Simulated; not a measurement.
**Ti3Al5: single-point calculation**

The run: single-point calculation of Ti3Al5 (P4mm, 16 atoms in the cell). Method and program: DFT r2SCAN, scalar-relativistic, plane waves, PAW, no spin polarisation.

The structure derives from a Materials Project entry. It belongs to a series of runs on one base structure; here: the crystal opened by +0.75 A across the cut. Figures and captions count atoms from 1; the log counts them from 0 in places.

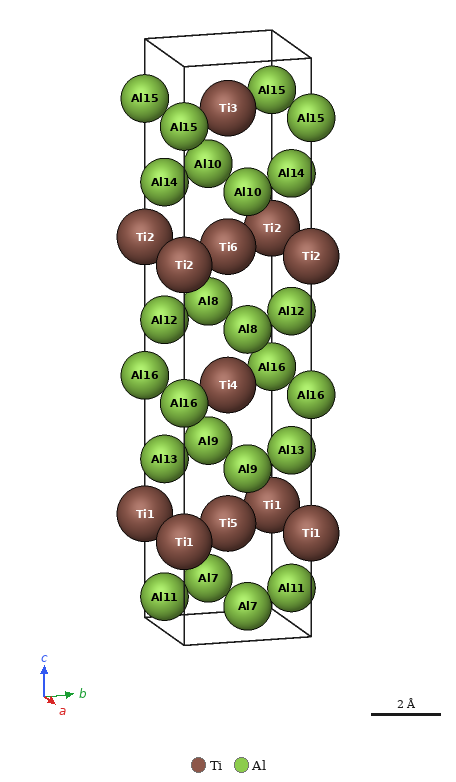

**Figure 1.** The structure as given in the input (spheres-only view of the cell of the calculation, seen slightly off an axis; atoms are numbered from 1 in the order of the input). An atom can appear more than once, as a periodic image.

Input
```yaml
crystal:
  lattice:
    - [-3.8982868572, 0.0, 0.0]
    - [0.0, -3.8982868572, 0.0]
    - [0.0, 0.0, 17.3998638869]
  atoms:
    - { symbol: Ti, position: [0.0, 1.0, 0.1790831266] }
    - { symbol: Ti, position: [0.0, 1.0, 0.6575312338] }
    - { symbol: Ti, position: [0.5, 0.5, 0.8967552875] }
    - { symbol: Ti, position: [0.5, 0.5, 0.4183071802] }
    - { symbol: Ti, position: [0.5, 0.5, 0.1790831266] }
    - { symbol: Ti, position: [0.5, 0.5, 0.6575312338] }
    - { symbol: Al, position: [0.0, 0.5, 0.0601078291] }
    - { symbol: Al, position: [0.0, 0.5, 0.5385559364] }
    - { symbol: Al, position: [0.0, 0.5, 0.298058424] }
    - { symbol: Al, position: [0.0, 0.5, 0.7765065313] }
    - { symbol: Al, position: [0.5, 0.0, 0.0601078291] }
    - { symbol: Al, position: [0.5, 0.0, 0.5385559364] }
    - { symbol: Al, position: [0.5, 0.0, 0.298058424] }
    - { symbol: Al, position: [0.5, 0.0, 0.7765065313] }
    - { symbol: Al, position: [1.0, 0.0, 0.8967552875] }
    - { symbol: Al, position: [1.0, 0.0, 0.4183071802] }
basis:
  ecutwfc: 500
kpoints:
  mp_grid: { grid: [10, 10, 3] }
hamiltonian:
  xc: r2scan
scf:
  occupations: { method: gaussian, width: 0.15 }
output:
  forces: true
  stress: true
  eigenvalues: true
  write_density: true
  write_potential: true
  elf: true
  volumetric_format: npy
```

Command:
```bash
dft run input.yaml --threads 2 --pin off --max-ram 5120MiB --backend cpu --events-out ev --progress --plain --runs-dir out
```

Log
```
Engine: dft, x86_64-unknown-linux-gnu
Pseudopotentials: kind: paw
Pseudopotential: Ti, paw, valence charge 12, recommended cutoff 500 eV (meta_gga), Ti.paw
Pseudopotential: Al, paw, valence charge 3, recommended cutoff 500 eV (meta_gga), Al.paw
Functional definition: r2SCAN
  parameter k0 = 0.174
  parameter k1 = 0.065
  parameter a1 = 4.9479
  exchange = r2scan_x(k0 = k0, k1 = k1, a1 = a1)
  correlation = r2scan_c
Crystal: 16 atoms, lattice volume = 264.419 Å³
Basis set: ecut = 500 eV, 6703 PW (Γ), exchange–correlation on 120×120×512 points (64 copies of the dense FFT grid, shifted against one another)
Bands: 67, of which v1, the nominal top of the filled ones, is band 51 counted from 1 (50 counted from 0)
Symmetry: 8 space group operations
Space group: P4mm (ITA 99), of the structure as read, at distance tolerance 6.4e-5 Å
k-points: 42 of 300 (time reversal used)
Non-local potential: Ti, projectors of the file, l = 0: 3, l = 1: 2, l = 2: 3, l = 3: 1
Non-local potential: Al, projectors of the file, l = 0: 2, l = 1: 2, l = 2: 1
PAW form: soft (Blöchl's): semilocal exchange-correlation on the pseudo side does not see the compensation charge
PAW frozen core: Ti, regenerated for the run's functional (the file was generated under x = pbe(κ = 0.804, μ = 0.2195149727645171), c = pbe(β = 0.06672455060314922))
PAW frozen core: Al, regenerated for the run's functional (the file was generated under x = pbe(κ = 0.804, μ = 0.2195149727645171), c = pbe(β = 0.06672455060314922))
PAW one-centre angular grid: Ti, 590 points (default); XC on 160 Gauss nodes
PAW one-centre angular grid: Al, 302 points (default); XC on 160 Gauss nodes
Initial density: superposition of atomic densities (neutral atoms: chi_scale 0, normalization atom), corrected by the library's trained network
Initial wavefunctions: pseudopotential atomic-orbital guess
Functional: x = r2scan, c = r2scan; τ floored in thin density (d = 2e-4 eV/Å³)
SCF iter   1: F=—  HF=-20436.114783 eV  |F-HF|=—  |Δ(HF+E_count)|=         —  Δρ=1.65e-2  dr2=2.09e0  dr2_τ=1.48e-1  ethr=1.77e-3  ⟨swp⟩=7.3  Hψ=12911  notcnv=0
preconditioner: auto → Kerker (q_TF=auto, 2.328 Å⁻¹)  [metal: Δε(μ)=0.013 eV  Ē_g=4.919 eV  σ=0.150 eV  W_gap=0.05  n_scr=60 (ndim 8)  ℏωp=16.8 eV  f_vac=0.000  D(μ)=8.90/eV (n_scr^D=76)]
SCF iter   2: F=—  HF=-20436.293482 eV  |F-HF|=—  |Δ(HF+E_count)|=   1.79e-1  Δρ=1.46e-2  dr2=1.33e0  dr2_τ=6.75e-2  ethr=1.77e-3  ⟨swp⟩=3.1  Hψ=4632  notcnv=0  defer=280
SCF iter   3: F=—  HF=-20436.229843 eV  |F-HF|=—  |Δ(HF+E_count)|=   6.36e-2  Δρ=4.19e-3  dr2=2.36e-1  dr2_τ=3.11e-3  ethr=1.31e-3  ⟨swp⟩=2.3  Hψ=3394  notcnv=0  defer=279
SCF iter   4: F=—  HF=-20436.224536 eV  |F-HF|=—  |Δ(HF+E_count)|=   5.31e-3  Δρ=2.72e-3  dr2=1.59e-1  dr2_τ=1.53e-3  ethr=2.32e-4  ⟨swp⟩=1.7  Hψ=2816  notcnv=0  defer=280
SCF iter   5: F=—  HF=-20436.221770 eV  |F-HF|=—  |Δ(HF+E_count)|=   2.77e-3  Δρ=1.77e-3  dr2=1.75e-2  dr2_τ=1.00e-3  ethr=1.56e-4  ⟨swp⟩=1.3  Hψ=2612  notcnv=0  defer=278
SCF iter   6: F=—  HF=-20436.220338 eV  |F-HF|=—  |Δ(HF+E_count)|=   1.43e-3  Δρ=5.06e-4  dr2=4.08e-3  dr2_τ=5.20e-5  ethr=1.71e-5  ⟨swp⟩=2.0  Hψ=3171  notcnv=0  defer=272
SCF iter   7: F=—  HF=-20436.220356 eV  |F-HF|=—  |Δ(HF+E_count)|=   1.81e-5  Δρ=5.35e-4  dr2=5.04e-3  dr2_τ=7.35e-5  ethr=4.00e-6  ⟨swp⟩=2.0  Hψ=2883  notcnv=0  defer=272
SCF iter   8: F=—  HF=-20436.220237 eV  |F-HF|=—  |Δ(HF+E_count)|=   1.20e-4  Δρ=1.23e-4  dr2=2.06e-4  dr2_τ=2.70e-6  ethr=4.00e-6  ⟨swp⟩=1.1  Hψ=2563  notcnv=0  defer=272
SCF iter   9: F=—  HF=-20436.220245 eV  |F-HF|=—  |Δ(HF+E_count)|=   7.77e-6  Δρ=6.77e-5  dr2=7.78e-5  dr2_τ=7.21e-7  ethr=2.02e-7  ⟨swp⟩=1.1  Hψ=2535  notcnv=0  defer=272
SCF iter  10: F=—  HF=-20436.220281 eV  |F-HF|=—  |Δ(HF+E_count)|=   3.68e-5  Δρ=6.08e-5  dr2=4.01e-5  dr2_τ=7.64e-7  ethr=7.63e-8  ⟨swp⟩=1.1  Hψ=2791  notcnv=0  defer=273
SCF iter  11: F=—  HF=-20436.220280 eV  |F-HF|=—  |Δ(HF+E_count)|=   1.00e-6  Δρ=2.77e-5  dr2=7.23e-6  dr2_τ=2.15e-7  ethr=3.94e-8  ⟨swp⟩=2.0  Hψ=2870  notcnv=0  defer=273
SCF iter  12: F=—  HF=-20436.220281 eV  |F-HF|=—  |Δ(HF+E_count)|=   1.34e-7  Δρ=9.41e-6  dr2=3.87e-7  dr2_τ=1.35e-8  ethr=7.09e-9  ⟨swp⟩=2.0  Hψ=3058  notcnv=0  defer=273
SCF iter  13: F=—  HF=-20436.220281 eV  |F-HF|=—  |Δ(HF+E_count)|=   1.67e-7  Δρ=1.06e-5  dr2=7.11e-7  dr2_τ=2.29e-8  ethr=9.80e-11  ⟨swp⟩=16.3  Hψ=18032  notcnv=0
SCF iter  14: F=-20436.220281 eV  HF=-20436.220281 eV  |F-HF|=4.94e-8  |Δ(HF+E_count)|=   3.36e-8  Δρ=3.53e-6  dr2=8.33e-8  dr2_τ=2.43e-9  ethr=9.80e-11  ⟨swp⟩=6.5  Hψ=15449  notcnv=0
SCF 1 converged in 14 iterations: F = -20436.220281 eV  dr2 = 8.33e-8
  greatest PAW one-centre occupation: 1.001 electrons in one spin orbital (limit 2), on the Ti atom at site 1 (counted from 0), in its partial waves of l = 1
```

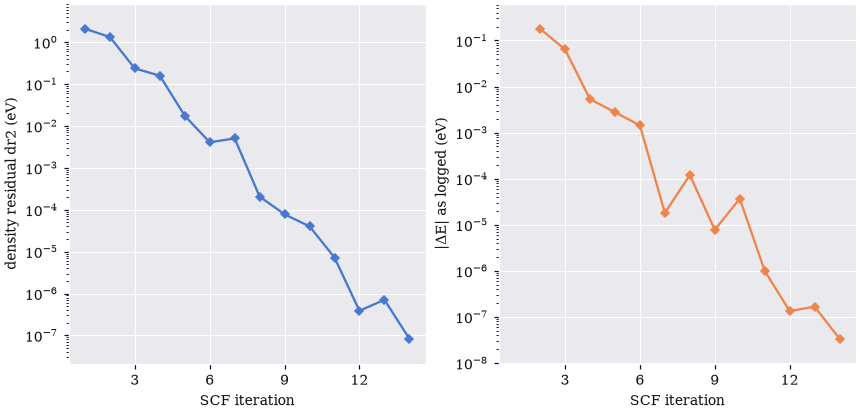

**Figure 2.** Convergence of the self-consistent field: density residual dr2 and size of the energy change against the SCF iteration. The residual falls almost steadily, with no more than small rises.

```
SCF converged after 14 iterations
Free energy (F): -20436.220281 eV
Harris-Foulkes:  -20436.220281 eV  (|F-HF|=4.94e-8)
Internal energy: -20436.116834 eV  (E = F + TS)
E sigma→0 (E₀):  -20436.168557 eV
Entropy (-TS):   -0.103447 eV (-6.465 meV/atom)
Fermi energy:    9.966743 eV
--- Per-component energies (eV) ---
  E_band       = -1099.762680
  E_kinetic    = 1872.776218
  E_local      = -8007.021448  (includes V_loc(G=0)·N_el)
  E_nonlocal   = 147.116470
  E_hartree    = 3526.513101
  E_xc         = -927.175997
  E_vxc        = -1111.284847  (∫ρ·V_xc dr)
  E_paw        = -11076.317656  (= ΣΔE_a)
  E_vpaw       = -1121.242785  (= ΣTr[D̂ρ^β])
  E_aug_tail   = 0.000575  (compensation charges beyond the density's cutoff)
  E_vtau       = 66.865749  (kinetic-family band-sum trace: ∫τ·v_τ [+ j·A + Jᵃ·Aᵃ] dr)
  E_ewald      = -5969.886273
  E_core_change = -2.121823  (= ΣΔE_core)
  E_smearing   = -0.103447  (= −TS)
  E_closure    = 0.000000  (closes the sum)
  Σ components = -20436.220281   (vs F -20436.220281, Δ=0.00e0)
--- Forces (eV/Å), atoms counted from 1 ---
  atom   1  Ti    -0.00000000     0.00000000    -0.85956228
  atom   2  Ti     0.00000000     0.00000000     0.09719518
  atom   3  Ti     0.00000000     0.00000000     1.21069816
  atom   4  Ti    -0.00000000     0.00000000    -0.10618688
  atom   5  Ti     0.00000000    -0.00000000     0.34824060
  atom   6  Ti     0.00000000    -0.00000000     0.11516435
  atom   7  Al    -0.00000000     0.00000000    -0.82745472
  atom   8  Al    -0.00000000     0.00000000    -0.00146455
  atom   9  Al     0.00000000    -0.00000000     0.04707010
  atom  10  Al     0.00000000    -0.00000000     0.08016083
  atom  11  Al    -0.00000000     0.00000000    -0.82745472
  atom  12  Al     0.00000000     0.00000000    -0.00146455
  atom  13  Al     0.00000000    -0.00000000     0.04707010
  atom  14  Al     0.00000000    -0.00000000     0.08016083
  atom  15  Al     0.00000000     0.00000000     0.61185495
  atom  16  Al    -0.00000000     0.00000000    -0.01418402
  max |Σ_I F_I| component: 1.57e-4 eV/Å
--- Stress (GPa, compression-positive) ---
       -0.512936       0.000000      -0.000000
        0.000000      -0.512936       0.000000
       -0.000000       0.000000      -5.238952
  P = ⅓ Tr σ = -2.0883 GPa (-20.883 kbar)
--- Band table (eV; the first three rows and the last of 42) ---
  k-point 0: bands = ["-49.3746", "-49.1520", "-48.9905", "-48.9603", "-48.6717", "-48.6613", "-24.6641", "-24.5412", "-24.5412", "-24.3952", "-24.3839", "-24.3839", "-24.3751", "-24.3476", "-24.2955", "-24.2955", "-24.2729", "-24.2729", "-23.9982", "-23.9782", "-23.7183", "-23.7183", "-23.7055", "-23.7055", "-0.4108", "0.1330", "0.6357", "1.3777", "3.0983", "4.4281", "5.3424", "6.9317", "6.9759", "7.3545", "7.8829", "7.9174", "7.9174", "7.9520", "8.0503", "8.0503", "8.5978", "8.7705", "8.7705", "9.0528", "9.0614", "9.2464", "9.2464", "9.3593", "9.7828", "9.9594", "10.2869", "10.2869", "10.4095", "10.6303", "10.6670", "10.9457", "11.0575", "11.0575", "11.6970", "11.6970", "12.0737", "12.3860", "12.3860", "12.4147", "12.4147", "12.4347", "12.5580"]
  k-point 1: bands = ["-49.3746", "-49.1520", "-48.9905", "-48.9603", "-48.6717", "-48.6613", "-24.6641", "-24.5412", "-24.5412", "-24.3952", "-24.3839", "-24.3839", "-24.3751", "-24.3476", "-24.2955", "-24.2955", "-24.2729", "-24.2729", "-23.9982", "-23.9782", "-23.7183", "-23.7183", "-23.7055", "-23.7055", "-0.4021", "0.0820", "0.7629", "1.2469", "3.3428", "3.9931", "5.8670", "6.7229", "6.9360", "6.9710", "7.9187", "7.9187", "7.9541", "8.0479", "8.0479", "8.4074", "8.5956", "8.7774", "8.7774", "9.0529", "9.0613", "9.0891", "9.2332", "9.2332", "9.8523", "10.0071", "10.3330", "10.3330", "10.4634", "10.6303", "10.6670", "10.8513", "10.9402", "10.9402", "11.8910", "11.8910", "12.0528", "12.3697", "12.3697", "12.4141", "12.4141", "12.5341", "12.5345"]
  k-point 2: bands = ["-49.3745", "-49.1519", "-48.9886", "-48.9583", "-48.6735", "-48.6632", "-24.6639", "-24.5433", "-24.5411", "-24.3949", "-24.3862", "-24.3837", "-24.3735", "-24.3459", "-24.2859", "-24.2841", "-24.2631", "-24.2612", "-23.9995", "-23.9795", "-23.7325", "-23.7304", "-23.7200", "-23.7179", "-0.3048", "0.2353", "0.7384", "1.4690", "3.2082", "4.5094", "5.4389", "6.7462", "6.8839", "7.1936", "7.3802", "7.5250", "7.9149", "7.9697", "7.9884", "8.1170", "8.3785", "8.5906", "8.8073", "8.9299", "9.1079", "9.1186", "9.2625", "9.5256", "9.8780", "10.1501", "10.1756", "10.3083", "10.4537", "10.5064", "10.6067", "10.7569", "11.1684", "11.4146", "11.7020", "11.7971", "11.9958", "12.2582", "12.2769", "12.2893", "12.3842", "12.4340", "12.7374"]
  k-point 41: bands = ["-49.3727", "-49.1500", "-48.9681", "-48.9361", "-48.6908", "-48.6821", "-24.6601", "-24.5600", "-24.5600", "-24.4046", "-24.4046", "-24.3899", "-24.3804", "-24.3804", "-24.3591", "-24.3591", "-24.3551", "-24.3269", "-24.0099", "-23.9903", "-23.6695", "-23.6695", "-23.6557", "-23.6557", "3.5772", "4.1370", "4.5125", "4.5125", "4.8015", "4.8015", "5.0768", "5.0768", "5.1707", "5.3474", "5.4489", "5.5099", "5.5099", "6.0298", "6.0622", "6.4383", "7.4058", "7.4919", "7.4919", "7.7754", "7.7754", "8.1309", "8.5703", "8.5703", "8.8646", "8.8646", "9.2081", "9.3801", "9.4155", "9.7067", "11.0866", "11.4091", "11.5296", "11.5683", "11.6765", "11.8777", "11.9364", "12.0560", "12.1223", "12.1514", "12.1733", "12.1733", "12.2902"]
```

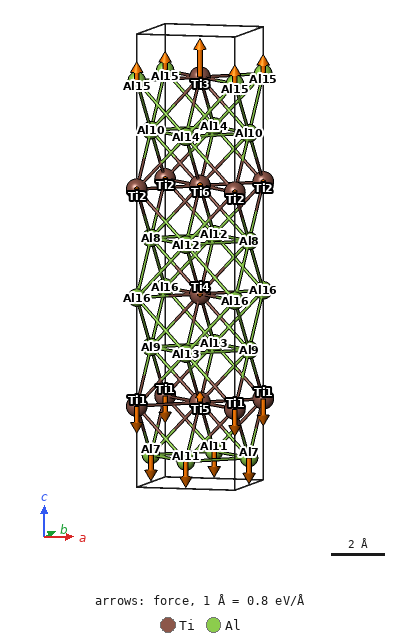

**Figure 3.** Forces on the atoms as orange arrows (ball-and-stick view of the cell of the calculation, seen slightly off an axis; atoms are numbered from 1 in the order of the input); the smallest are left out. The largest act on Ti3 (1.21 eV/Å); Ti1 (0.86 eV/Å); Al7, Al11 (0.83 eV/Å); Al15 (0.61 eV/Å). The geometry is not a stationary point of this energy.

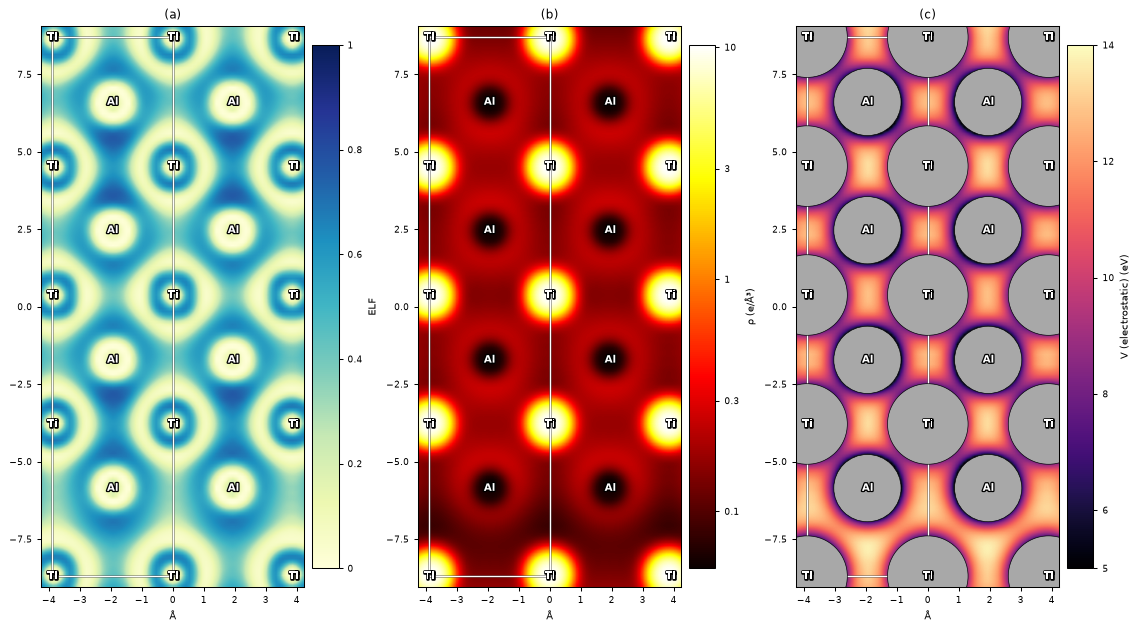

**Figure 4.** (a) electron localisation function; (b) valence pseudo-density; (c) electrostatic potential energy of an electron on the (100) plane of the conventional cell. Grey discs, where drawn, cover atomic cores. The section cuts through Ti and Al sites. Away from the nuclei the density in this plane falls to 0.08 e/Å³ at its lowest. The strong features right at Ti lie inside the PAW spheres (semicore, d or f shells) and say nothing about bonding. Outside the cores the potential energy rises away from the atoms and is highest about 2.0 Å from the nearest atoms; outside the discs it spans about 9 eV, and its zero is arbitrary. The fields are those of the smooth PAW valence density.

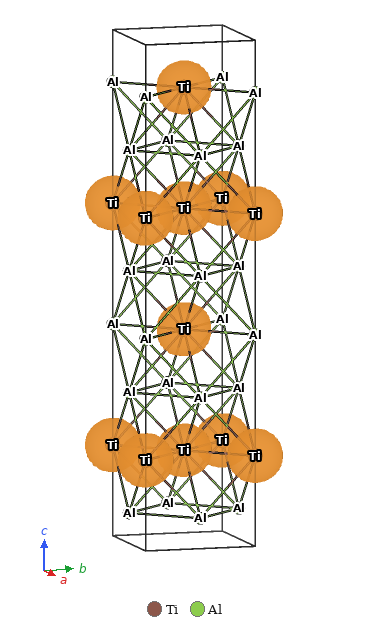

**Figure 5.** Isosurface of the valence electron density at 0.5 e/Å³ (orange), seen slightly off an axis. Sticks mark near contacts. The outline is the cell set on symmetry axes. At this value the density breaks into separate islands; it holds about 55 % of the electrons treated as valence (semicore included). It is pinched off along the Ti–Ti (2.76 Å), Ti–Al (2.76 Å), Al–Al (2.76 Å) and Ti–Al (2.84 Å) contacts. On the grid the lowest density along these lines, outside the cores, is 0.25 e/Å³ (Ti–Ti, 2.76 Å), 0.23 e/Å³ (Ti–Al, 2.76 Å), 0.22 e/Å³ (Al–Al, 2.76 Å) and 0.2 e/Å³ (Ti–Al, 2.84 Å).

Results in brief

| quantity | value |
| --- | --- |
| outcome | converged |
| space group (tolerance 0.01 Å) | P4mm (99) |
| electrons treated | 102 |
| free energy | −20436.2203 eV |
| Fermi energy | 9.967 eV |
| gap on the k-point mesh | none (metallic) |
| pressure | −2.09 GPa |
| largest force (length of the vector) | 1.211 eV/Å |
| hardware | 2 threads of Oxide Virtual Turin-like (Zen 5), 32 GiB of memory available, shared host |
| wall time | 68 s (CPU time 2.2 min) |
| peak memory | 1.3 GiB |
